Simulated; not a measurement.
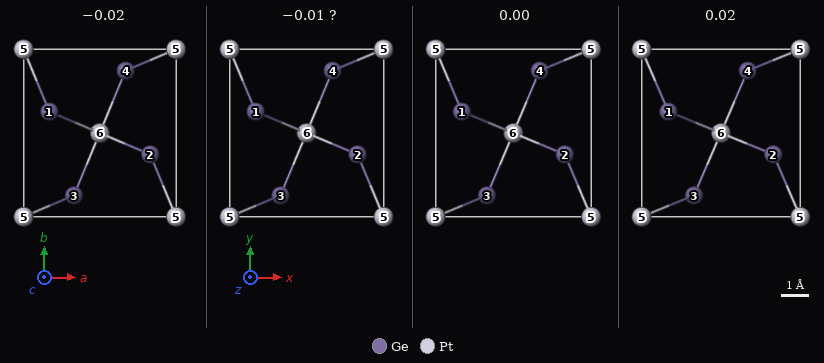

Solid Ge2Pt (Pnnm): the cell is strained along x alone, with the atoms kept at their fractional coordinates. x, y and z are the Cartesian axes of the input. The picture is a ball-and-stick view of the cell of the calculation, repeated 1 × 1 × 2 with one cell outlined, seen along the c axis.

All numbers below come from DFT PBE, scalar-relativistic, plane waves, PAW. Settings: plane-wave cutoff 420 eV; k-point mesh 8 × 8 × 16; occupations gaussian; smearing width 0.15 eV; no spin polarisation. Energies (free energies at the smearing named) are counted from the relaxed crystal.

| strain | ΔE (meV/atom) |
| --- | --- |
| −0.0200 | 5.27 |
| −0.0150 | 2.92 |
| −0.0100 | ? |
| −0.0050 | 0.30 |
| 0.0000 | 0.00 |
| 0.0050 | 0.36 |
| 0.0100 | 1.34 |
| 0.0150 | 2.95 |
| 0.0175 | 3.97 |
| 0.0200 | 5.15 |

Question: Estimate the missing energy from the other rows, and compare with the calculation.

Answer: A straight line between the two neighbours gives 1.61 meV/atom. A cubic through the four nearest rows (−0.0200, −0.0150, −0.0050, 0.0000) gives, with Lagrange weights, (−0.1667)(5.27) + (0.6667)(2.92) + (0.6667)(0.30) + (−0.1667)(0.00) = 1.27 meV/atom. The calculation gives 1.27 meV/atom, so the cubic is right to the digits shown and the straight line 0.34 meV/atom too high, as the curve bends upwards here.

The whole profile:

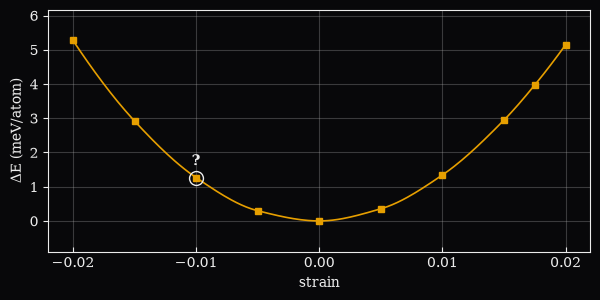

Timing: 10 of the runs behind this (PBE single point; inputs of 6 atoms) took 15 to 24 s of wall time each (median 18 s), on one thread of AMD EPYC 9R45 (Zen 5). Launch command: `dft run input.yaml --threads 1 --pin off --max-ram 2560MiB --backend cpu --events-out ev --progress --plain --runs-dir out`. The hosts were shared, and the program was a development build.
